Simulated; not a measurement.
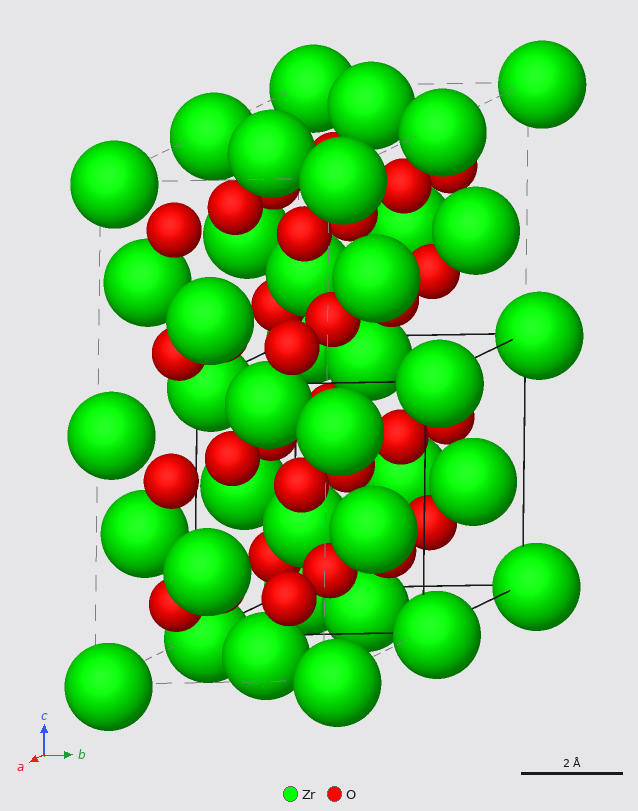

A spheres-only rendering, viewed slightly off an axis. The picture spans 2×1×2 cells, one simulation cell being drawn with solid lines.

The input:
```yaml
crystal:
  lattice:
    - [5.0798920389, 0.0125377776, 0.0734366983]
    - [-0.0125377776, -4.9314639588, -0.2402829053]
    - [-0.0734366983, -0.2402829053, -5.0579534733]
  atoms:
    - { symbol: Zr, position: [-0.0042923684, 0.4843829413, 0.4388104967] }
    - { symbol: Zr, position: [0.5185043952, 0.0024005381, 0.5078401184] }
    - { symbol: Zr, position: [0.5001008634, 0.530907062, 0.0096253675] }
    - { symbol: Zr, position: [-0.0356983792, 0.0449529696, -0.0170396639] }
    - { symbol: O, position: [0.301042056, 0.2337285628, 0.2534663209] }
    - { symbol: O, position: [0.7229152267, 0.7255889373, 0.2774078978] }
    - { symbol: O, position: [0.786895039, 0.2317913952, 0.7649900939] }
    - { symbol: O, position: [0.2231548592, 0.7569967984, 0.714232309] }
    - { symbol: O, position: [0.7511865741, 0.7864580126, 0.7343370417] }
    - { symbol: O, position: [0.2071013363, 0.2471726095, 0.7443439757] }
    - { symbol: O, position: [0.2420917763, 0.6945202904, 0.2974789039] }
    - { symbol: O, position: [0.7869986212, 0.2610998829, 0.2745071384] }
basis:
  ecutwfc: 420
kpoints:
  mp_grid: { grid: [6, 6, 6] }
hamiltonian:
  xc: pbe
scf:
  occupations: { method: gaussian, width: 0.05 }
output:
  forces: true
  stress: true
  eigenvalues: true
```
Run as:
```sh
dft run input.yaml --threads 2 --pin off --max-ram 5120MiB --backend cpu --events-out ev --progress --plain --runs-dir out
```

Electronic-structure method: DFT PBE, scalar-relativistic, plane waves, PAW. Parameters: a kinetic-energy cutoff of 420 eV, k-point mesh 6×6×6, Gaussian smearing of 0.05 eV, no spin polarisation.

Question: What does the calculation say: metal or gapped?

Answer: A semiconductor at this level, with a gap of 2.16 eV on the k-mesh (the true edges may lie between mesh points, so the gap can be somewhat smaller).

Question: What is the computed pressure?

Answer: The computed pressure is 48.9 GPa (compressed: it would expand). The stress isn't hydrostatic: its largest component is 56.8 GPa.

The structure was taken from a structure as deposited in the Crystallography Open Database. The cell was then strained or its atoms displaced on purpose. It was run through an electronic-structure code as a DFT input.

At this level of theory the run's own cell isn't at rest (compressed, at 49 GPa and forces up to 16.1 eV/Å), so its distances can differ from those at equilibrium, the more so the softer the solid.

Timing: the PBE single point behind this (12 atoms in its input) took 40 s on 2 threads of Arm Neoverse V2, with a peak memory of 0.79 GiB. The host was shared with other jobs. The program was a development build.
